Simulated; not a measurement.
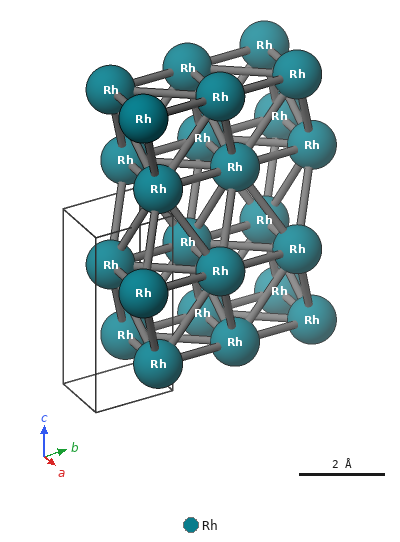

Fig. 1: The input geometry (ball-and-stick view of the cell of the calculation, repeated 2 × 3 × 2, seen slightly off an axis). Near neighbours in the crystal (not all of them lie inside the picture): Rh has 12 Rh at 2.63 to 2.65 Å.

## Geometry relaxation of Rh (part 1 of 2)

System: Rh (P6₃/mmc, 2 atoms in the cell).
Method: DFT, LDA, plane waves, PAW, spin-polarised.

The structure derives from a Materials Project entry. Some settings of this run were made unusual or wrong on purpose.

### The input
```yaml
crystal:
  lattice:
    - [2.654386355, 0.0, 0.0]
    - [-1.3271931775, 2.2987660149, 0.0]
    - [0.0, 0.0, 4.2773473127]
  atoms:
    - { symbol: Rh, position: [0.6666666667, 0.3333333333, 0.75] }
    - { symbol: Rh, position: [0.3333333333, 0.6666666667, 0.25] }
basis:
  ecutwfc: 420
kpoints:
  mp_grid: { grid: [18, 18, 10] }
hamiltonian:
  xc: lda
scf:
  occupations: { method: fermi_dirac, width: 0.15 }
  max_iter: 75
output:
  forces: true
  eigenvalues: true
  stress: true
relax:
  adjacent_minimum: "off"
  f_tol: 0.001
  max_steps: 60
  cell: { stress_tol: 0.01, fix: [volume] }
magnetization:
  spin_polarized: true
  initial_magnetization: 7
```

Hardware: 1 thread of Intel Xeon (Granite Rapids), 32 GiB of memory available, shared host.

Run as:
```bash
dft run input.yaml --threads 1 --pin off --max-ram 3072MiB --backend cpu --events-out ev --progress --plain --runs-dir out
```

### The program's output
```
Warning: where an SCF of this run starts from atoms to list the orders of its open shells, Rh (sites 0, 1, from 0) starts with 2.00 μB on its 4d shell and 1.00 μB on its 5s shell, in the place of the 3.50 μB that the deck gives it: its open shells can hold no more by Hund's first rule. To start from spheres of the given moment, type scf.initial_density.shell_occupations: []
The last accepted step is kept in [file] (removed where the run ends without a failure and the disk answers)
Engine: dft, x86_64-unknown-linux-gnu
Pseudopotentials: kind: paw
Pseudopotential: Rh, paw, valence charge 17, recommended cutoff 420 eV (normal), Rh.paw
Functional definition: SPW92
  exchange = slater_x
  correlation = pw_c
Crystal: 2 atoms, lattice volume = 26.100 Å³
Basis set: ecut = 420 eV, 537 PW (Γ)
Bands: 25, of which v1, the nominal top of the filled ones, is band 17 counted from 1 (16 counted from 0)
Symmetry: 24 space group operations
Space group: P63/mmc (ITA 194), of the structure as read, at distance tolerance 3.0e-5 Å
Magnetic group: BNS 194.263 (UNI 1493), of the structure as read, at distance tolerance 3.0e-5 Å
k-points: 222 of 3240
Non-local potential: Rh, projectors of the file, l = 0: 3, l = 1: 2, l = 2: 2, l = 3: 1
PAW form: soft (Blöchl's): semilocal exchange-correlation on the pseudo side does not see the compensation charge
PAW frozen core: Rh, regenerated for the run's functional, and the local potential with it (the file was generated under x = pbe(κ = 0.804, μ = 0.2195149727645171), c = pbe(β = 0.06672455060314922))
PAW one-centre angular grid: Rh, 590 points (default); XC on 64 Gauss nodes
Initial density: superposition of atomic densities (chi_scale 0.1, normalization cell)
Starting moments: Σ|m| = 7 μB on 2 of 2 sites
Initial wavefunctions: pseudopotential atomic-orbital guess
Functional: x = slater, c = lda
SCF iter   1: F=—  HF=-12543.227659 eV  |F-HF|=—  |Δ(HF+E_count)|=         —  Δρ=1.18e-1 (↑3.01e-2 ↓1.18e-1)  dr2=3.44e0  dr2_m=9.42e-1  M=7.000 μB ∫|m|=7.000 μB  β_m=0.30  ethr=3.10e-3  ⟨swp⟩=5.1  Hψ=43855  notcnv=0
Mixer restart at iter 1: flushing history
preconditioner: auto → none  [metal: Δε(μ)=0.002 eV  Ē_g=11.612 eV  σ=0.150 eV  W_gap=0.00  n_scr=8 (ndim 8)  ℏωp=30.8 eV  f_vac=0.000  D(μ)=2.13/eV (n_scr^D=22)  sad-step TF]
SCF iter   2: F=—  HF=-12555.411069 eV  |F-HF|=—  |Δ(HF+E_count)|=         —  Δρ=8.71e-2 (↑8.71e-2 ↓6.82e-2)  dr2=1.30e0  dr2_m=1.14e0  M=2.921 μB ∫|m|=2.921 μB  β_m=0.30  ethr=3.10e-3  ⟨swp⟩=2.4  Hψ=19481  notcnv=0  defer=397
Mixer restart at iter 2: flushing history
SCF iter   3: F=—  HF=-12555.645102 eV  |F-HF|=—  |Δ(HF+E_count)|=   2.34e-1  Δρ=5.68e-2 (↑5.68e-2 ↓5.27e-2)  dr2=1.35e-1  dr2_m=6.71e-1  M=2.705 μB ∫|m|=2.706 μB  β_m=0.47  ethr=3.10e-3  ⟨swp⟩=2.5  Hψ=17571  notcnv=0  defer=399
SCF iter   4: F=—  HF=-12557.851485 eV  |F-HF|=—  |Δ(HF+E_count)|=         —  Δρ=1.07e-1 (↑1.07e-1 ↓9.85e-2)  dr2=3.63e-2  dr2_m=2.52e0  M=0.248 μB ∫|m|=0.248 μB  β_m=1.00  ethr=3.96e-4  ⟨swp⟩=1.6  Hψ=16293  notcnv=0  defer=666
Mixer restart at iter 4: flushing history
SCF iter   5: F=—  HF=-12557.356093 eV  |F-HF|=—  |Δ(HF+E_count)|=   4.95e-1  Δρ=1.43e-2 (↑7.32e-3 ↓1.43e-2)  dr2=9.17e-2  dr2_m=6.82e-3  M=0.054 μB ∫|m|=0.054 μB  β_m=0.47  ethr=1.47e-4  ⟨swp⟩=2.0  Hψ=20245  notcnv=0  defer=667
SCF iter   6: F=—  HF=-12557.319262 eV  |F-HF|=—  |Δ(HF+E_count)|=   3.68e-2  Δρ=5.19e-3 (↑5.19e-3 ↓2.74e-3)  dr2=3.20e-3  dr2_m=3.09e-3  M=0.031 μB ∫|m|=0.031 μB  β_m=0.44  ethr=1.47e-4  ⟨swp⟩=2.3  Hψ=21997  notcnv=0  defer=315
SCF iter   7: F=—  HF=-12557.317656 eV  |F-HF|=—  |Δ(HF+E_count)|=   1.61e-3  Δρ=2.70e-3 (↑2.43e-3 ↓2.70e-3)  dr2=7.17e-5  dr2_m=1.55e-3  M=0.021 μB ∫|m|=0.021 μB  β_m=0.72  ethr=9.41e-6  ⟨swp⟩=2.8  Hψ=19756  notcnv=0  defer=462
SCF iter   8: F=—  HF=-12557.317821 eV  |F-HF|=—  |Δ(HF+E_count)|=   1.65e-4  Δρ=1.77e-4 (↑1.77e-4 ↓1.64e-4)  dr2=1.23e-6  dr2_m=5.85e-6  M=0.001 μB ∫|m|=0.001 μB  β_m=0.73  ethr=2.11e-7  ⟨swp⟩=2.2  Hψ=17218  notcnv=0  defer=438
SCF iter   9: F=—  HF=-12557.317819 eV  |F-HF|=—  |Δ(HF+E_count)|=   1.66e-6  Δρ=2.43e-5 (↑2.43e-5 ↓1.92e-5)  dr2=1.48e-7  dr2_m=2.17e-8  M=-0.000 μB ∫|m|=0.000 μB  β_m=0.76  ethr=3.63e-9  ⟨swp⟩=2.4  Hψ=18349  notcnv=0  defer=438
SCF iter  10: F=—  HF=-12557.317819 eV  |F-HF|=—  |Δ(HF+E_count)|=   7.82e-9  Δρ=3.71e-6 (↑3.71e-6 ↓2.12e-6)  dr2=9.90e-10  dr2_m=1.78e-9  M=-0.000 μB ∫|m|=0.000 μB  β_m=0.77  ethr=4.35e-10  ⟨swp⟩=2.1  Hψ=17246  notcnv=0  defer=438
SCF iter  11: F=—  HF=-12557.317819 eV  |F-HF|=—  |Δ(HF+E_count)|=  2.75e-10  Δρ=8.10e-7 (↑8.10e-7 ↓6.10e-7)  dr2=4.75e-11  dr2_m=8.78e-11  M=-0.000 μB ∫|m|=0.000 μB  β_m=0.89  ethr=2.91e-12  ⟨swp⟩=1.9  Hψ=16559  notcnv=0  defer=438
SCF iter  12: F=-12557.317819 eV  HF=-12557.317819 eV  |F-HF|=3.64e-12  |Δ(HF+E_count)|=  1.27e-10  Δρ=1.49e-7 (↑1.43e-7 ↓1.49e-7)  dr2=5.82e-12  dr2_m=2.20e-13  M=-0.000 μB ∫|m|=0.000 μB  ethr=1.00e-12  ⟨swp⟩=5.5  Hψ=36005  notcnv=0
WARN: the starting moments were not kept: the SCF closed with an absolute magnetisation of 2.6e-7 μB, where they sum to 7 μB in size (2 sites). That is at most 0.1 of that sum. Measured as dr2_m measures the in/out step, that magnetisation stands 7.0e-15 eV from none, at or under the dr2_threshold of 1.0e-7 eV: it is no larger than a step whose dr2_m would equal this threshold. The system may hold no moment; this SCF shows only that its start led to no more than that. To try another start: raise the starting moments (crystal.atoms[].spin, magnetization.per_species, magnetization.initial_magnetization, or on a non-collinear deck that types none of these the spinor_matrix: blocks that start its atoms; where the total moment is fixed, keep their sum and leave initial_magnetization as it is; typed ones take the place of any that the run laid by itself, positive ones on a crystal's lanthanoids without a Hubbard term where scf.initial_density.shell_occupations: [] is typed) or, if the notice of its spin-set hold's release reads "site moments contracting" or "site moments show no strong build", lengthen the hold (scf.mixing.spin_hold: { on: { confirm: 4 } }). Each may lead to a state that holds a moment. A second SCF, from the converged charge density, with the starting moments and any scf.initial_density.shell_occupations laid on it anew, would have followed, and was not run: the deck does not ask for one (magnetization.retry_lost_moments is false, the default). To let it run, set magnetization.retry_lost_moments: true and run the deck again, where that key's refused combinations let it; where memory then withholds it, that run's warning says so.
SCF 1 converged in 12 iterations: F = -12557.317819 eV  dr2 = 5.82e-12
  greatest PAW one-centre occupation: 1.000 electrons in one spin orbital (limit 2), on the Rh atom at site 1 (counted from 0), in its partial waves of l = 0
relax step   1: F+E_penalty+E_count = -12557.31781893 eV  Δ(F+E_penalty+E_count) = +0.000e0 eV  max|allowed force component| = 1.110e-16 eV/Å  Δτ_max = 0.0000 Å  P = +6.574 GPa  Ω = 26.100 Å³  fix = [volume]  reactions: volume +6.574 GPa  (12 SCF iters, dr2 threshold 1.00e-7 eV, accepted)
Initial density: handed on by an earlier stage of this run
Starting moments: Σ|m| = 7 μB on 2 of 2 sites; this step starts from the density that it was given
Initial wavefunctions: those handed on with the density
iter 1 solved again at ethr=7.38e-9 eV; its pass at ethr=3.10e-3 eV (dr2=2.51e-6 eV) is discarded
SCF iter   1: F=—  HF=-12557.317827 eV  |F-HF|=—  |Δ(HF+E_count)|=         —  Δρ=1.29e-4 (↑1.29e-4 ↓7.81e-5)  dr2=7.77e-7  dr2_m=1.78e-6  M=-0.000 μB ∫|m|=0.001 μB  β_m=0.65  ethr=7.38e-9  ⟨swp⟩=3.1  Hψ=55489  notcnv=0
preconditioner: auto → none  [metal: Δε(μ)=0.010 eV  Ē_g=13.443 eV  σ=0.150 eV  W_gap=0.02  n_scr=2 (ndim 8)  ℏωp=30.8 eV  f_vac=0.000  D(μ)=2.96/eV (n_scr^D=36)]
SCF iter   2: F=—  HF=-12557.317828 eV  |F-HF|=—  |Δ(HF+E_count)|=   9.54e-7  Δρ=4.85e-5 (↑4.85e-5 ↓3.80e-5)  dr2=4.47e-8  dr2_m=3.90e-7  M=-0.000 μB ∫|m|=0.000 μB  β_m=0.65  ethr=2.28e-9  ⟨swp⟩=1.9  Hψ=16733  notcnv=0
iter 3 did not close the SCF: its close was put off for a magnetic moment that had not settled (scf_convergence_deferred on its scf_iter line)
SCF iter   3: F=-12557.317828 eV  HF=-12557.317828 eV  |F-HF|=2.13e-9  |Δ(HF+E_count)|=   2.40e-7  Δρ=6.40e-6 (↑6.40e-6 ↓6.22e-6)  dr2=1.46e-9  dr2_m=9.10e-9  M=-0.000 μB ∫|m|=0.000 μB  β_m=0.76  ethr=1.31e-10  ⟨swp⟩=2.0  Hψ=36588  notcnv=0
iter 4 did not close the SCF: its close was put off for a magnetic moment that had not settled (scf_convergence_deferred on its scf_iter line)
SCF iter   4: F=-12557.317828 eV  HF=-12557.317828 eV  |F-HF|=3.91e-10  |Δ(HF+E_count)|=   3.54e-9  Δρ=1.12e-6 (↑1.12e-6 ↓9.01e-7)  dr2=5.20e-10  dr2_m=4.79e-11  M=-0.000 μB ∫|m|=0.000 μB  β_m=0.74  ethr=4.29e-12  ⟨swp⟩=1.3  Hψ=31488  notcnv=0
SCF iter   5: F=-12557.317828 eV  HF=-12557.317828 eV  |F-HF|=3.93e-10  |Δ(HF+E_count)|=  2.55e-11  Δρ=7.88e-7 (↑6.87e-7 ↓7.88e-7)  dr2=4.82e-10  dr2_m=4.37e-12  M=-0.000 μB ∫|m|=0.000 μB  ethr=1.53e-12  ⟨swp⟩=1.0  Hψ=31789  notcnv=0
the starting moments were not kept: the SCF closed with an absolute magnetisation of 1.9e-6 μB, where they sum to 7 μB in size (2 sites). That is at most 0.1 of that sum. Measured as dr2_m measures the in/out step, that magnetisation stands 1.4e-12 eV from none, at or under the dr2_threshold of 5.6e-8 eV: it is no larger than a step whose dr2_m would equal this threshold.
SCF 2 converged in 5 iterations: F = -12557.317828 eV  dr2 = 4.82e-10
relax step   2: F+E_penalty+E_count = -12557.31782797 eV  Δ(F+E_penalty+E_count) = -9.045e-6 eV  max|allowed force component| = 3.701e-17 eV/Å  Δτ_max = 0.0000 Å  P = +6.569 GPa  Ω = 26.100 Å³  energy of the carried Pulay correction = +5.576e-7 eV  fix = [volume]  reactions: volume +6.569 GPa  (5 SCF iters, dr2 threshold 5.64e-8 eV, accepted)
Initial wavefunctions: pseudopotential atomic-orbital guess (no wavefunctions were taken with the density)
iter 1 solved again at ethr=1.11e-8 eV; its pass at ethr=3.10e-3 eV (dr2=3.77e-6 eV) is discarded
```

Cost: the run behind this (2 atoms in its input) took 24 s of wall time on one thread of Intel Xeon 6975P-C (Granite Rapids). The machine was shared, and the program was a development build.
